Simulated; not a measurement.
A series of calculations on SnS₂

**1. Relaxation**

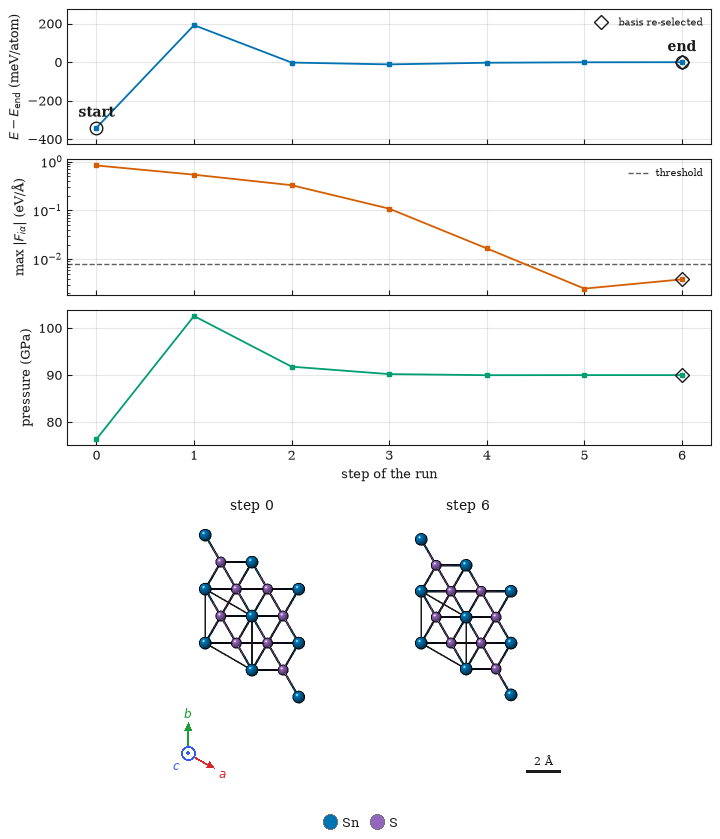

First and last geometry of a relaxation of a crystal of SnS2 (set up in P-3m1), with the history of the run. Style: ball-and-stick. Shown: the cell of the calculation, repeated 2 × 2 × 1 with one cell outlined, along the c axis.

Case: relaxed at 90 GPa.

These are results of DFT PBEsol, scalar-relativistic, plane waves, PAW, not measurements.

Input
```yaml
crystal:
  lattice:
    - [3.2491713425, 0.0, 0.0]
    - [-1.6245856712, 2.8138649238, 0.0]
    - [0.0, 0.0, 4.4944924075]
  atoms:
    - { symbol: Sn, position: [0.0, 0.0, 0.0] }
    - { symbol: S, position: [0.3333333333, 0.6666666667, 0.3166015599] }
    - { symbol: S, position: [0.6666666667, 0.3333333333, 0.6833984401] }
basis:
  ecutwfc: 420
kpoints:
  mp_grid: { grid: [15, 15, 10] }
hamiltonian:
  xc: pbesol
scf:
  occupations: { method: gaussian, width: 0.1 }
output:
  forces: true
  stress: true
  eigenvalues: true
relax:
  adjacent_minimum: "off"
  f_tol: 0.008
  max_steps: 50
  cell: { stress_tol: 0.08, p_target: 90.0 }
```

Q: Did the run converge, and what did it change?

A: It converged. After 5 accepted moves (6 points after the start) the energy has risen by 340 meV per atom. With the target pressure of 90 GPa, the enthalpy E + pV changes by −49.8 meV per atom. Largest force component: 0.84 eV/Å at the start, 0.0039 eV/Å at the end. The pressure goes from 76.36 to 89.99 GPa. The SCF was repeated once at an unchanged geometry on a basis and grid sized afresh for the cell, which shifted the energy by 0.5 meV per atom at most. The largest moves relative to the cell, 0.049 Å, are those of S2 and S3. S3 goes along −c. Sn stays in place. The volume changes by −5.1 %, with a = b 3.249 → 3.120 Å (−4.0 %), c 4.494 → 4.627 Å (+2.9 %). Near-neighbour distances that change, for instance: S2–S3 2.497 → 2.409 Å. Bond angles that change, for instance: S2–Sn1–S3 92.7° → 97.0°, Sn1–S2–Sn1 87.3° → 83.0°, S2–Sn1–S2 87.3° → 83.0°. The space group stays P-3m1 (No. 164).

**2. Relaxation**

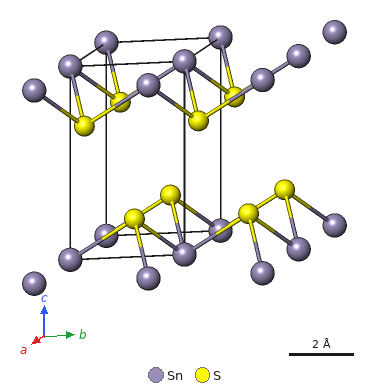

A crystal of SnS2 (set up in P-3m1), before the relaxation. Style: ball-and-stick. Shown: the cell of the calculation, repeated 2 × 2 × 1 with one cell outlined, slightly off an axis.

All numbers below come from an electronic-structure code, DFT PBEsol, scalar-relativistic, plane waves, PAW.

The input:
```yaml
crystal:
  lattice:
    - [3.6743056006, 0.0, 0.0]
    - [-1.8371528003, 3.1820419914, 0.0]
    - [0.0, 0.0, 6.22883184]
  atoms:
    - { symbol: Sn, position: [0.0, 0.0, 0.0] }
    - { symbol: S, position: [0.33333333, 0.66666667, 0.23465347] }
    - { symbol: S, position: [0.66666667, 0.33333333, 0.76534653] }
basis:
  ecutwfc: 420
kpoints:
  mp_grid: { grid: [9, 9, 6] }
hamiltonian:
  xc: pbesol
scf:
  occupations: { method: gaussian, width: 0.02 }
output:
  forces: true
  stress: true
  eigenvalues: true
relax:
  adjacent_minimum: "off"
  f_tol: 0.005
  max_steps: 80
  cell: { stress_tol: 0.05 }
```

Predict the outcome.

Answer. The energy falls by 1.6 meV per atom in 4 accepted moves (6 points after the start). The largest force component goes from 0.051 to 0.0006 eV/Å. The pressure goes from −0.56 to 0.00 GPa. The line search rejected the trial step at point 1 of the run, counted from 0. The SCF was repeated once at an unchanged geometry on a basis and grid sized afresh for the cell, which shifted the energy by 0.2 meV per atom at most. The largest moves relative to the cell, 0.047 Å, are those of S2 and S3. S2 goes along +c. Sn stays in place. The drawn cell changes as follows: a = b 3.674 → 3.651 Å (−0.6 %), c 6.229 → 6.083 Å (−2.3 %); the volume changes by −3.6 %. Some distances before and after: Sn1–S2 2.576 → 2.572 Å. The space group stays P-3m1 (No. 164).

The end point in the same view:

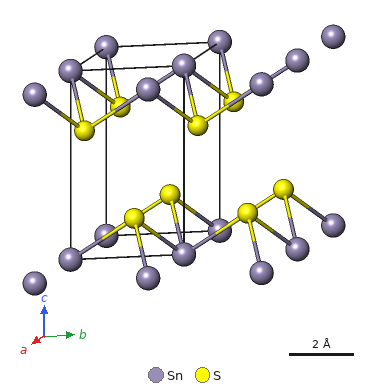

**3. A change**

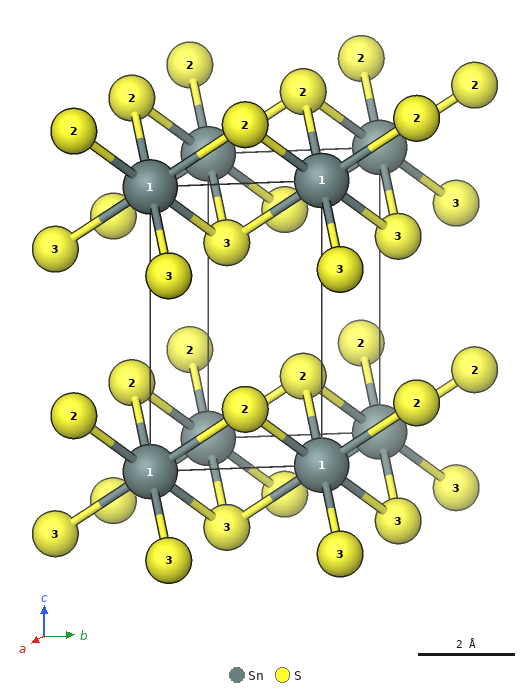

The starting point is a crystal of SnS₂ (set up in P-3m1). The picture is a ball-and-stick view of the cell of the calculation, seen slightly off an axis.

Method: DFT PBEsol, scalar-relativistic, plane waves, PAW. Set-up: plane-wave cutoff 420 eV; occupations gaussian; no spin polarisation. The k-mesh is chosen for each cell (9×9×6, 15×15×10). Smearing widths differ between the runs.

Change: The crystal is put under a hydrostatic pressure of 50 GPa. Cell and atoms are relaxed at that pressure.

Input file:
```yaml
crystal:
  lattice:
    - [3.3761503254, 0.0, 0.0]
    - [-1.6880751627, 2.9238319488, 0.0]
    - [0.0, 0.0, 4.7017222626]
  atoms:
    - { symbol: Sn, position: [0.0, 0.0, 0.0] }
    - { symbol: S, position: [0.3333333333, 0.6666666667, 0.302269151] }
    - { symbol: S, position: [0.6666666667, 0.3333333333, 0.697730849] }
basis:
  ecutwfc: 420
kpoints:
  mp_grid: { grid: [15, 15, 10] }
hamiltonian:
  xc: pbesol
scf:
  occupations: { method: gaussian, width: 0.1 }
output:
  forces: true
  stress: true
  eigenvalues: true
relax:
  adjacent_minimum: "off"
  f_tol: 0.008
  max_steps: 50
  cell: { stress_tol: 0.08, p_target: 50.0 }
```

Predict the response.

Answer. The energy rises by 751 meV per atom. (The two runs use different k-meshes.) Pressure: 0.0 GPa before, 50.0 GPa after. The volume changes by −36.6 %, with a = b 3.651 → 3.337 Å (−8.6 %), c 6.083 → 4.616 Å (−24.1 %). The largest moves relative to the cell, 0.34 Å, are those of S2 and S3. S2 goes along +c. Sn stays in place. Near-neighbour distances before and after: S–Sn 2.572 → 2.418 Å. The space group stays P-3m1 (No. 164).

The changed structure in the same view:

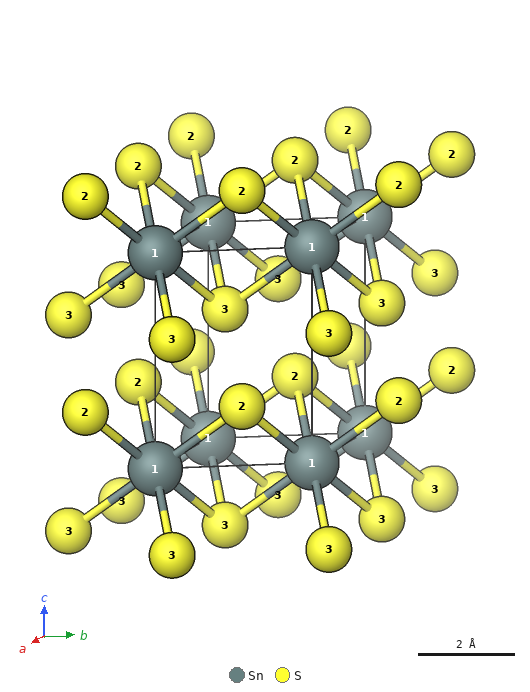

Timing: 3 of the runs behind this (inputs of 3 atoms) took 63 s to 2.9 min of wall time each, on one thread (processor not recorded). Among them: PBEsol cell relaxation, 63 s. The program was a development build.
